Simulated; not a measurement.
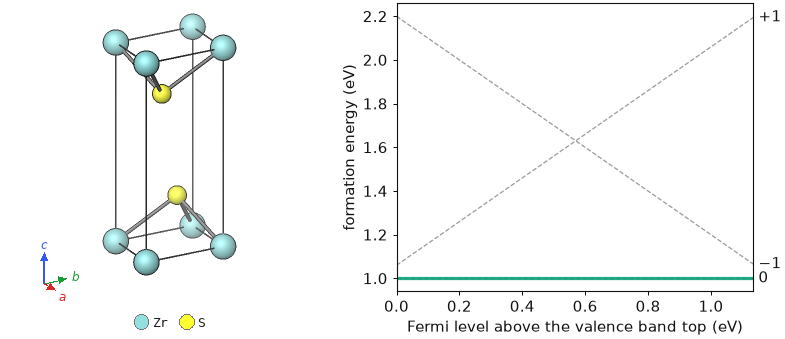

The picture above shows the formation energy of each charge state against the Fermi level for substitution (removed Zr, added Ti) in ZrS₂. The thick line follows the lowest charge state; the axis spans the host's computed gap. The cell is drawn beside the plot.

Cell as given: a = 3.685 Å, b = 3.685 Å, c = 6.758 Å, α = 90.00°, β = 90.00°, γ = 120.00°; 3 atoms.

Calculation: charge states of a point defect in a periodic supercell, each relaxed, energies over the elements' standard states with the Fermi level at the host's valence band top, point-charge and potential alignment terms added, no band filling term, levels over that top; plane waves with PAW datasets; energies extrapolated to zero smearing. Level: PBE, allowed.

- host atoms in supercell: 48
- wave cutoff: 420 eV
- k mesh: 2×2×2
- occupations: Gaussian
- smearing width: 0.01 eV
- k shift: (0, 0, 0) (mesh steps)
- start displacement: 0 Å
- defect kind: substitution
- removed element: Zr
- added element: Ti
- defect place: (0, 0, 0) (fraction of the host cell vector)
- host gap: 1.135 eV
- static dielectric xx yy zz: (53.02, 53.02, 3.73)

Question: At which Fermi levels does the stable charge change?

Answer: Of the charges run, 0 is the lowest at every Fermi level in the gap, so no transition level between them lies inside it.

Question: Which charge is stable in p-type, intrinsic and n-type conditions?

Answer: Of the charges run, the lowest is 0 at the valence band top, 0 at mid-gap and 0 at the conduction band bottom, 1.14 eV higher.

Question: What is the formation energy at mid-gap?

Answer: With the Fermi level at mid-gap the formation energy is 1.0 eV against the elements' standard states.

Note: a crossing between the sampled k points may be missed; bands overlap; charged cell in a neutralising background; coarse k mesh; fractional moment from partly filled bands; narrow smearing for a metal; small supercell; starting moments lost; symmetry that the supercell leaves at the site kept.

Wall time of the runs with 48 atoms in the input, where recorded: PBE single point, 17 s on 4 threads of Intel Xeon 6975P-C (Granite Rapids); PBE relaxation (2 runs), 7.5 to 10 min each on 4 threads of Arm Neoverse V1. Launch command of the longest: `dft run input.yaml --threads 4 --pin off --max-ram 10240MiB --backend cpu --events-out ev --progress --plain --runs-dir out`. The times give a sense of scale, and aren't a controlled comparison. The machines were shared, so the times are rough. The program was a development build.
